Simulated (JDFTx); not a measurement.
The calculation's input:

```
lattice \
    0.0000000000     3.5460619075     3.5460619075 \
    3.5460619075     0.0000000000     3.5460619075 \
    3.5460619075     3.5460619075     0.0000000000
coords-type Lattice
ion Ir     0.0000000000     0.0000000000     0.0000000000 1

ion-species pseudo/Ir.upf
elec-cutoff 34
elec-ex-corr gga-PBE
kpoint-folding 12 12 12
elec-smearing Fermi 0.0018374661
elec-n-bands 14
electronic-SCF nIterations 100 energyDiffThreshold 1e-08
electronic-minimize nIterations 30 energyDiffThreshold 1e-7
forces-output-coords Cartesian

dump-name run.$VAR
dump End Ecomponents EigStats BandEigs Kpoints Forces Stress ElecDensity Dtot KEdensity
```

Launched as:

```sh
jdftx -c 1 -i Ir.in -o Ir.out
```

Below, planes, directions and counts refer to the conventional cell (a = 3.75 Å, b = 3.75 Å, c = 3.75 Å, α = 90.00°, β = 90.00°, γ = 90.00°).

Space group Fm-3m; computed pressure about 39 GPa in this cell.

The calculation used Kohn-Sham DFT of a periodic cell, PBE, PseudoDojo-SR-PBE-0.5-standard (JDFTx 1.7.0 (patched build)).

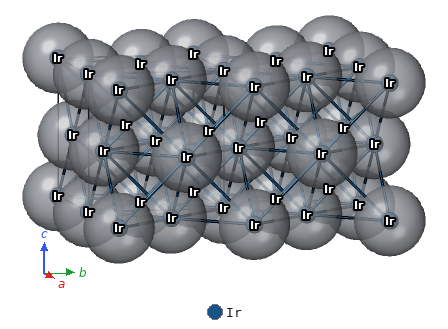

Ir. Isosurface of the valence pseudo-density at 1 e/Å³ (grey), seen slightly off an axis. Sticks mark near contacts.

The density is the valence pseudo-density of a pseudopotential calculation; it isn't the true density close to the nuclei.

Question: How is the density connected at this value?

Answer: At this value the density breaks into separate islands; it holds about 70 % of the electrons treated as valence. It bridges none of the near contacts. It is pinched off along the shortest Ir–Ir (2.65 Å) contacts. On the grid the lowest density along these lines, outside the cores, is 0.51 e/Å³ (Ir–Ir, 2.65 Å).

The PBE equation of state behind this needed 35 s of wall time on one thread of Arm Neoverse V1. The host was shared with other jobs, which can slow a run.
